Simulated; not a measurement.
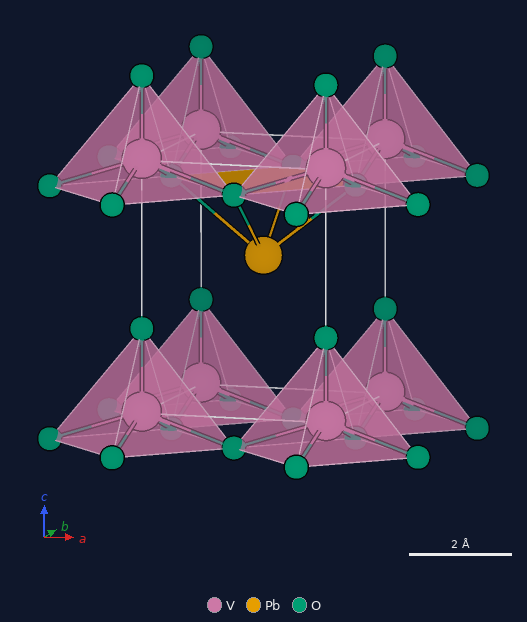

Fig. 1: The starting structure (polyhedral view of the cell of the calculation, seen slightly off an axis; polyhedra are completed across the faces of the cell). An atom can appear more than once, as a periodic image.

## Geometry relaxation of VPbO3 (part 1 of 2)

- system: VPbO3 (P4mm, 5 atoms in the cell)
- method: DFT PBE, scalar-relativistic, plane waves, PAW, spin-polarised

The structure derives from an entry of the Crystallography Open Database. It belongs to a series of runs on one base structure; here: structure reported for this formula (P4mm, No. 99). Figures and captions count atoms from 1; the log counts them from 0 in places.

**Output**
```
Engine: dft, x86_64-unknown-linux-gnu
Pseudopotentials: kind: paw
Pseudopotential: V, paw, valence charge 13, recommended cutoff 420 eV (normal), V.paw
Pseudopotential: Pb, paw, valence charge 14, recommended cutoff 420 eV (normal), Pb.paw
Pseudopotential: O, paw, valence charge 6, recommended cutoff 420 eV (normal), O.paw
Functional definition: PBE
  parameter kappa = 0.804
  parameter beta = 0.06672455060314922
  exchange = pbe_x(kappa = kappa, mu = beta*pi^2/3)
  correlation = pbe_c(beta = beta)
Crystal: 5 atoms, lattice volume = 72.493 Å³
Basis set: ecut = 420 eV, 1417 PW (Γ), exchange–correlation on 54×54×72 points (8 copies of the dense FFT grid, shifted against one another)
Bands: 28, of which v1, the nominal top of the filled ones, is band 23 counted from 1 (22 counted from 0)
Symmetry: 8 space group operations
Space group: P4mm (ITA 99), of the structure as read, at distance tolerance 4.2e-5 Å
Magnetic group: BNS 99.163 (UNI 823), of the structure as read, at distance tolerance 4.2e-5 Å
k-points: 105 of 800 (time reversal used)
Non-local potential: V, projectors of the file, l = 0: 3, l = 1: 2, l = 2: 3, l = 3: 1
Non-local potential: Pb, projectors of the file, l = 0: 2, l = 1: 2, l = 2: 2, l = 3: 2
Non-local potential: O, projectors of the file, l = 0: 2, l = 1: 2, l = 2: 1
PAW form: soft (Blöchl's): semilocal exchange-correlation on the pseudo side does not see the compensation charge
PAW one-centre angular grid: V, 590 points (default); XC on 64 Gauss nodes
PAW one-centre angular grid: Pb, 590 points (default); XC on 64 Gauss nodes
PAW one-centre angular grid: O, 110 points (default); XC on 64 Gauss nodes
Initial density: superposition of atomic densities (chi_scale 0.1, normalization cell, long waves kept (reshape's long-wave potential 0.01 eV rms))
Starting moments: Σ|m| = 0.74 μB on 1 of 5 sites
Initial wavefunctions: pseudopotential atomic-orbital guess
Functional: x = pbe(κ = 0.804, μ = 0.2195149727645171), c = pbe(β = 0.06672455060314922)
SCF iter   1: F=—  HF=-16523.630342 eV  |F-HF|=—  |Δ(HF+E_count)|=         —  Δρ=4.37e-2 (↑4.37e-2 ↓2.82e-2)  dr2=4.06e0  dr2_m=2.08e-1  M=0.892 μB ∫|m|=0.962 μB  β_m=0.30  ethr=3.10e-3  ⟨swp⟩=6.0  Hψ=23410  notcnv=0
Mixer restart at iter 1: flushing history
preconditioner: auto → Kerker (q_TF=auto, 2.520 Å⁻¹)  [metal: Δε(μ)=0.027 eV  Ē_g=12.185 eV  σ=0.100 eV  W_gap=0.15  n_scr=20 (ndim 8)  ℏωp=26.5 eV  f_vac=0.000  D(μ)=1.01/eV (n_scr^D=2)]
spin=Collinear: Kerker preconditioning applied to the charge; magnetization (m = ρ↑ − ρ↓) channel mixes plain (no charge-response kernel on spin).
SCF iter   2: F=—  HF=-16523.331713 eV  |F-HF|=—  |Δ(HF+E_count)|=   2.99e-1  Δρ=3.30e-2 (↑3.30e-2 ↓1.97e-2)  dr2=2.45e0  dr2_m=1.38e-1  M=0.958 μB ∫|m|=1.035 μB  β_m=0.65  ethr=3.10e-3  ⟨swp⟩=2.0  Hψ=8528  notcnv=0  defer=137
SCF iter   3: F=—  HF=-16523.203593 eV  |F-HF|=—  |Δ(HF+E_count)|=   1.28e-1  Δρ=9.37e-3 (↑8.98e-3 ↓9.37e-3)  dr2=5.01e-1  dr2_m=2.46e-3  M=1.000 μB ∫|m|=1.158 μB  β_m=0.66  ethr=3.10e-3  ⟨swp⟩=2.8  Hψ=11992  notcnv=0  defer=136
SCF iter   4: F=—  HF=-16523.064715 eV  |F-HF|=—  |Δ(HF+E_count)|=   1.39e-1  Δρ=5.10e-3 (↑5.10e-3 ↓4.41e-3)  dr2=7.93e-2  dr2_m=2.85e-3  M=1.000 μB ∫|m|=1.196 μB  β_m=0.83  ethr=1.11e-3  ⟨swp⟩=2.8  Hψ=9973  notcnv=0  defer=168
SCF iter   5: F=—  HF=-16523.111295 eV  |F-HF|=—  |Δ(HF+E_count)|=         —  Δρ=2.64e-3 (↑2.38e-3 ↓2.64e-3)  dr2=2.20e-2  dr2_m=1.09e-4  M=1.000 μB ∫|m|=1.207 μB  β_m=0.83  ethr=1.76e-4  ⟨swp⟩=2.0  Hψ=10701  notcnv=0  defer=171
Mixer restart at iter 5: flushing history
SCF iter   6: F=—  HF=-16523.113047 eV  |F-HF|=—  |Δ(HF+E_count)|=   1.75e-3  Δρ=2.25e-3 (↑2.25e-3 ↓2.08e-3)  dr2=1.03e-2  dr2_m=2.77e-5  M=1.000 μB ∫|m|=1.205 μB  β_m=0.70  ethr=4.89e-5  ⟨swp⟩=2.0  Hψ=10524  notcnv=0  defer=171
SCF iter   7: F=—  HF=-16523.111718 eV  |F-HF|=—  |Δ(HF+E_count)|=   1.33e-3  Δρ=6.77e-4 (↑6.75e-4 ↓6.77e-4)  dr2=2.58e-3  dr2_m=1.50e-5  M=1.000 μB ∫|m|=1.207 μB  β_m=0.80  ethr=2.28e-5  ⟨swp⟩=2.0  Hψ=9141  notcnv=0  defer=171
SCF iter   8: F=—  HF=-16523.112058 eV  |F-HF|=—  |Δ(HF+E_count)|=   3.40e-4  Δρ=3.14e-4 (↑3.14e-4 ↓2.77e-4)  dr2=5.22e-4  dr2_m=8.62e-7  M=1.000 μB ∫|m|=1.207 μB  β_m=0.78  ethr=5.73e-6  ⟨swp⟩=1.9  Hψ=7511  notcnv=0  defer=171
SCF iter   9: F=—  HF=-16523.112121 eV  |F-HF|=—  |Δ(HF+E_count)|=   6.29e-5  Δρ=1.36e-4 (↑1.24e-4 ↓1.36e-4)  dr2=1.24e-4  dr2_m=1.08e-7  M=1.000 μB ∫|m|=1.208 μB  β_m=0.80  ethr=1.16e-6  ⟨swp⟩=2.0  Hψ=10139  notcnv=0  defer=171
SCF iter  10: F=—  HF=-16523.112108 eV  |F-HF|=—  |Δ(HF+E_count)|=   1.29e-5  Δρ=1.26e-4 (↑1.26e-4 ↓9.83e-5)  dr2=2.94e-5  dr2_m=1.93e-7  M=1.000 μB ∫|m|=1.207 μB  β_m=0.75  ethr=2.76e-7  ⟨swp⟩=2.0  Hψ=8141  notcnv=0  defer=171
SCF iter  11: F=—  HF=-16523.112614 eV  |F-HF|=—  |Δ(HF+E_count)|=   5.06e-4  Δρ=5.06e-5 (↑5.06e-5 ↓3.25e-5)  dr2=4.76e-6  dr2_m=8.33e-8  M=1.000 μB ∫|m|=1.207 μB  β_m=0.88  ethr=6.54e-8  ⟨swp⟩=2.0  Hψ=10340  notcnv=0  defer=171
SCF iter  12: F=—  HF=-16523.112615 eV  |F-HF|=—  |Δ(HF+E_count)|=   1.17e-6  Δρ=1.15e-5 (↑1.07e-5 ↓1.15e-5)  dr2=5.97e-7  dr2_m=1.93e-9  M=1.000 μB ∫|m|=1.207 μB  β_m=0.94  ethr=1.06e-8  ⟨swp⟩=2.0  Hψ=10298  notcnv=0  defer=171
SCF iter  13: F=—  HF=-16523.112616 eV  |F-HF|=—  |Δ(HF+E_count)|=   2.90e-7  Δρ=3.53e-6 (↑3.53e-6 ↓3.24e-6)  dr2=5.89e-8  dr2_m=7.31e-11  M=1.000 μB ∫|m|=1.207 μB  β_m=0.97  ethr=1.33e-9  ⟨swp⟩=2.1  Hψ=8095  notcnv=0  defer=171
SCF iter  14: F=-16523.112616 eV  HF=-16523.112616 eV  |F-HF|=3.14e-9  |Δ(HF+E_count)|=   4.76e-8  Δρ=1.64e-6 (↑1.40e-6 ↓1.64e-6)  dr2=8.77e-9  dr2_m=3.06e-11  M=1.000 μB ∫|m|=1.207 μB  ethr=1.31e-10  ⟨swp⟩=6.3  Hψ=22994  notcnv=0
the search or the solves at the SCF's close seem to have found levels that the self-consistency loop had missed (the run counts 1). By its estimate they hold under 1e-12 electrons; where the run keeps them, the occupations were computed again with them
SCF 1 converged in 14 iterations: F = -16523.112616 eV  dr2 = 8.77e-9
  greatest PAW one-centre occupation: 1.000 electrons in one spin orbital (limit 2), on the V atom at site 0 (counted from 0), in its partial waves of l = 0
relax step   1: F+E_penalty+E_count = -16523.11261556 eV  Δ(F+E_penalty+E_count) = +0.000e0 eV  max|allowed force component| = 6.182e-3 eV/Å  Δτ_max = 0.0000 Å  P = -0.004 GPa  Ω = 72.493 Å³  (14 SCF iters, dr2 threshold 1.00e-7 eV, accepted)
Initial density: handed on by an earlier stage of this run
Starting moments: Σ|m| = 0.74 μB on 1 of 5 sites; this step starts from the density that it was given
Initial wavefunctions: pseudopotential atomic-orbital guess (no wavefunctions were taken with the density)
iter 1 solved again at ethr=1.56e-7 eV; its pass at ethr=3.10e-3 eV (dr2=7.02e-5 eV) is discarded
SCF iter   1: F=—  HF=-16523.112628 eV  |F-HF|=—  |Δ(HF+E_count)|=         —  Δρ=1.94e-6 (↑1.94e-6 ↓1.79e-6)  dr2=9.86e-9  dr2_m=2.98e-11  M=1.000 μB ∫|m|=1.207 μB  β_m=0.65  ethr=1.56e-7  ⟨swp⟩=3.2  Hψ=40478  notcnv=0
eigensolver tolerance schedule: the retry pair's looser diagonalisation over-reported the residual by 7119.87 of it (diagonalisation noise at 0.56 of the residual, at the tolerance the schedule requests for it); recorded, not acted on — ethr = c·dr2/N_el stays at c = 1.0e-1
preconditioner: auto → Kerker (q_TF=auto, 2.400 Å⁻¹)  [metal: Δε(μ)=0.101 eV  Ē_g=12.374 eV  σ=0.100 eV  W_gap=0.47  n_scr=18 (ndim 8)  ℏωp=26.5 eV  f_vac=0.049  D(μ)=0.18/eV (n_scr^D=0)]
spin=Collinear: Kerker preconditioning applied to the charge; magnetization (m = ρ↑ − ρ↓) channel mixes plain (no charge-response kernel on spin).
SCF iter   2: F=—  HF=-16523.112616 eV  |F-HF|=—  |Δ(HF+E_count)|=   1.25e-5  Δρ=2.39e-6 (↑2.15e-6 ↓2.39e-6)  dr2=1.31e-8  dr2_m=3.75e-11  M=1.000 μB ∫|m|=1.207 μB  β_m=0.30  ethr=2.19e-11  ⟨swp⟩=3.8  Hψ=13777  notcnv=0
SCF iter   3: F=—  HF=-16523.112616 eV  |F-HF|=—  |Δ(HF+E_count)|=   2.19e-9  Δρ=1.25e-6 (↑9.82e-7 ↓1.25e-6)  dr2=3.74e-9  dr2_m=3.09e-11  M=1.000 μB ∫|m|=1.207 μB  β_m=0.65  ethr=2.19e-11  ⟨swp⟩=2.0  Hψ=7612  notcnv=0
SCF iter   4: F=—  HF=-16523.112616 eV  |F-HF|=—  |Δ(HF+E_count)|=   1.26e-9  Δρ=1.06e-6 (↑1.06e-6 ↓9.56e-7)  dr2=2.46e-9  dr2_m=4.39e-12  M=1.000 μB ∫|m|=1.207 μB  β_m=0.65  ethr=8.31e-12  ⟨swp⟩=2.0  Hψ=9769  notcnv=0
SCF iter   5: F=—  HF=-16523.112616 eV  |F-HF|=—  |Δ(HF+E_count)|=  4.15e-10  Δρ=8.67e-7 (↑8.53e-7 ↓8.67e-7)  dr2=1.98e-9  dr2_m=9.19e-13  M=1.000 μB ∫|m|=1.207 μB  β_m=0.72  ethr=5.47e-12  ⟨swp⟩=2.0  Hψ=6564  notcnv=0
SCF iter   6: F=—  HF=-16523.112616 eV  |F-HF|=—  |Δ(HF+E_count)|=  4.00e-11  Δρ=5.77e-7 (↑5.23e-7 ↓5.77e-7)  dr2=8.34e-10  dr2_m=9.61e-13  M=1.000 μB ∫|m|=1.207 μB  β_m=0.86  ethr=4.40e-12  ⟨swp⟩=1.4  Hψ=6001  notcnv=0
SCF iter   7: F=—  HF=-16523.112616 eV  |F-HF|=—  |Δ(HF+E_count)|=  9.09e-11  Δρ=3.33e-7 (↑2.92e-7 ↓3.33e-7)  dr2=2.77e-10  dr2_m=7.57e-13  M=1.000 μB ∫|m|=1.207 μB  β_m=0.93  ethr=1.85e-12  ⟨swp⟩=1.5  Hψ=6235  notcnv=0
SCF iter   8: F=—  HF=-16523.112616 eV  |F-HF|=—  |Δ(HF+E_count)|=  5.82e-11  Δρ=1.12e-7 (↑9.79e-8 ↓1.12e-7)  dr2=3.24e-11  dr2_m=8.04e-14  M=1.000 μB ∫|m|=1.207 μB  β_m=0.97  ethr=1.00e-12  ⟨swp⟩=2.3  Hψ=7521  notcnv=0
SCF iter   9: F=-16523.112616 eV  HF=-16523.112616 eV  |F-HF|=0.00e0  |Δ(HF+E_count)|=    0.00e0  Δρ=4.03e-8 (↑4.03e-8 ↓3.58e-8)  dr2=5.22e-12  dr2_m=1.65e-14  M=1.000 μB ∫|m|=1.207 μB  ethr=1.00e-12  ⟨swp⟩=3.3  Hψ=18774  notcnv=0
SCF 2 converged in 9 iterations: F = -16523.112616 eV  dr2 = 5.22e-12
relax step   2: F+E_penalty+E_count = -16523.11261557 eV  Δ(F+E_penalty+E_count) = -5.697e-9 eV  max|allowed force component| = 6.205e-3 eV/Å  Δτ_max = 0.0000 Å  P = -0.004 GPa  Ω = 72.493 Å³  stress off target by 1.78e-2 GPa  SCF on the basis re-selected at this cell (its energy is not comparable with the rows above)  (9 SCF iters)
```

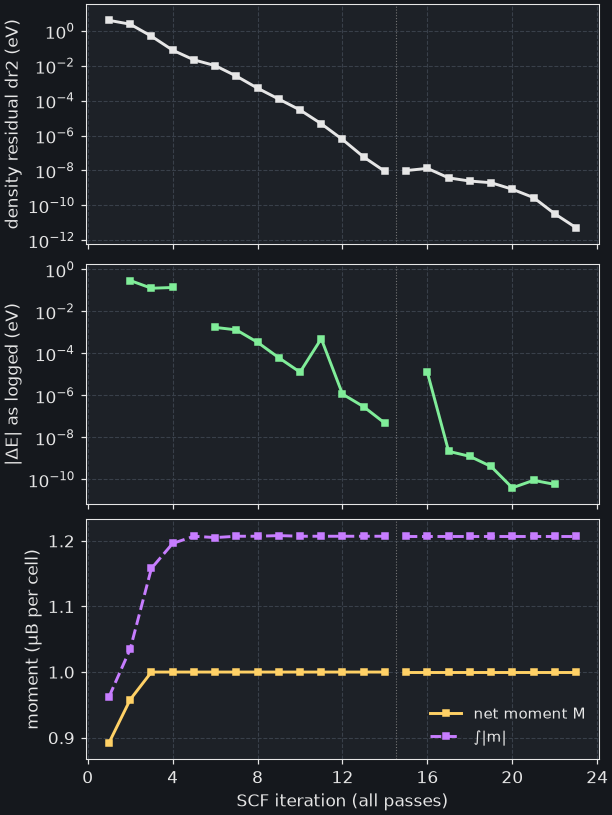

Fig. 2: Convergence of the self-consistent field: density residual dr2, size of the energy change and magnetic moment against the SCF iteration. The dotted lines part the SCF passes of the relaxation: geometry steps, rejected trials and re-solves on a re-selected basis. The passes take 14 and 9 iterations. The net moment goes from 0.9 to 1.0 μB per cell.

Time and hardware: the PBE cell relaxation behind this (5 atoms in its input) needed 56 s of wall time on one thread of Intel Xeon 6975P-C (Granite Rapids), with a peak memory of 0.65 GiB. Launch command: `dft run input.yaml --threads 1 --pin off --max-ram 2560MiB --backend cpu --events-out ev --progress --plain --runs-dir out`. The host was shared, and the program was a development build.
